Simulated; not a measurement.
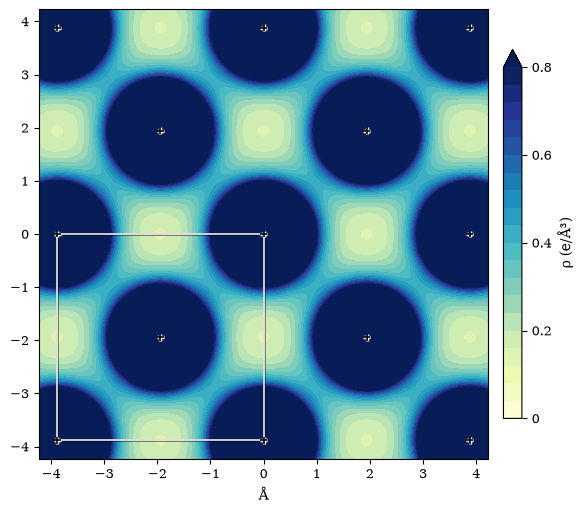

The valence charge density (pseudo) on a plane through atoms (crosses mark nuclei in the plane).

The calculation used Kohn-Sham DFT of a periodic cell, r2SCAN, built-in PAW.

Candidates:
A. LaBi, a = 6.48 Å, b = 6.48 Å, c = 6.48 Å, α = 90.00°, β = 90.00°, γ = 90.00°. Space group Fm-3m; computed pressure about 5 GPa in this cell.
B. Ir, a = 3.88 Å, b = 3.88 Å, c = 3.88 Å, α = 90.00°, β = 90.00°, γ = 90.00°. Space group Fm-3m; computed pressure about −11 GPa in this cell.

> Which system is this?

Candidate B: Ir on the (001) plane of the conventional cell, which holds Ir. Ir–Ir (2.74 Å): the density is about 0.42 e/Å³ at the midpoint.

Of two timed runs behind this (r2SCAN single point), the shorter needed 1.9 s of wall time and the longer 3.2 s, on 1 to 2 threads of Arm Neoverse V2 or Intel Xeon at 2.3 GHz. The hosts were shared, and the program was a development build.
